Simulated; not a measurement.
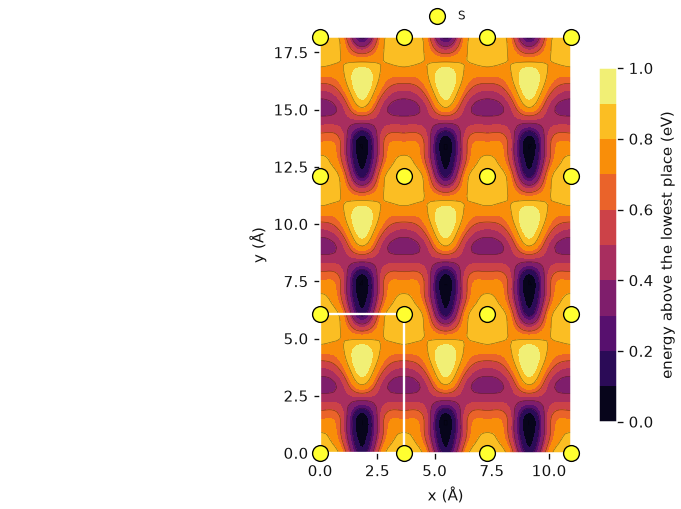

The figure shows the energy of the adatom over the surface cell, seen from above for Cu on a slab of content SnS₂. The map is interpolated from a 4×4 grid and repeated; circles mark the atoms within 1 Å of the top, the white lines the surface cell, whose origin is the highest atom.

The given structure:
```yaml
crystal:
  lattice:
    - [3.65130, 0.00000, 0.00000]
    - [0.00000, 6.05890, 0.00000]
    - [0.00000, 0.00000, 25.43230]
  atoms:
    - { symbol: S, position: [0.00000, 0.75676, 0.33422] }
    - { symbol: Sn, position: [0.50000, 0.00000, 0.37567] }
    - { symbol: S, position: [0.00000, 0.24324, 0.41711] }
    - { symbol: S, position: [0.50000, 0.75676, 0.45856] }
    - { symbol: Sn, position: [0.00000, 0.98879, 0.50100] }
    - { symbol: S, position: [0.50000, 0.25191, 0.53813] }
    - { symbol: S, position: [0.00000, 0.76699, 0.58616] }
    - { symbol: Sn, position: [0.50000, 0.03870, 0.62272] }
    - { symbol: S, position: [0.00000, 0.18661, 0.67671] }
```

Calculation: energy and height of an adatom over a grid of places on the top face of the given rigid slab, only its height relaxed, places count in fractions of the surface's own cell from its highest atom, energies count from the lowest place, plane waves with PAW datasets, Γ-centred k mesh. Level: PBEsol, collinear spin.

| setting | value |
| --- | --- |
| wave cutoff | 420 eV |
| k mesh | 7×5×1 |
| occupations | Gaussian |
| smearing width | 0.05 eV |
| boundary | dipole corrected |
| surface cell | (1, 1) |

Where does the adatom sit lowest, and where highest?

The lowest grid place is (0.5, 0.25) in fractions of the surface cell, with the adatom −0.17 Å high; the highest is (0.5, 0.75), 0.96 eV above it, at a height of 1.06 Å.

How does the place on top of the highest atom compare?

On top of the highest surface atom it lies 0.80 eV above the lowest place.

Keep in mind: odd k mesh can miss points on the zone edge; starting moments lost; xc potential rough in thin density.

The computed values:

Energy above the lowest place (eV); rows: first fraction, columns: second fraction:
|  | 0 | 0.25 | 0.5 | 0.75 |
| --- | --- | --- | --- | --- |
| 0 | 0.80 | 0.69 | 0.36 | 0.76 |
| 0.25 | 0.76 | 0.58 | 0.46 | 0.78 |
| 0.5 | 0.15 | 0.00 | 0.82 | 0.96 |
| 0.75 | 0.76 | 0.58 | 0.46 | 0.78 |

Run times: 13 timed runs behind this (PBEsol relaxation; inputs of 9 to 10 atoms) needed 3 to 6.8 min of wall time each (median 4.4 min), on 2 to 4 threads of Arm Neoverse V1 or Intel Xeon Platinum 8259CL (Skylake/Cascade Lake). Launch command of the longest: `dft run input.yaml --threads 4 --pin off --max-ram 10240MiB --backend cpu --events-out ev --progress --plain --runs-dir out`. The hosts were shared, so the times are rough. The program was a development build.
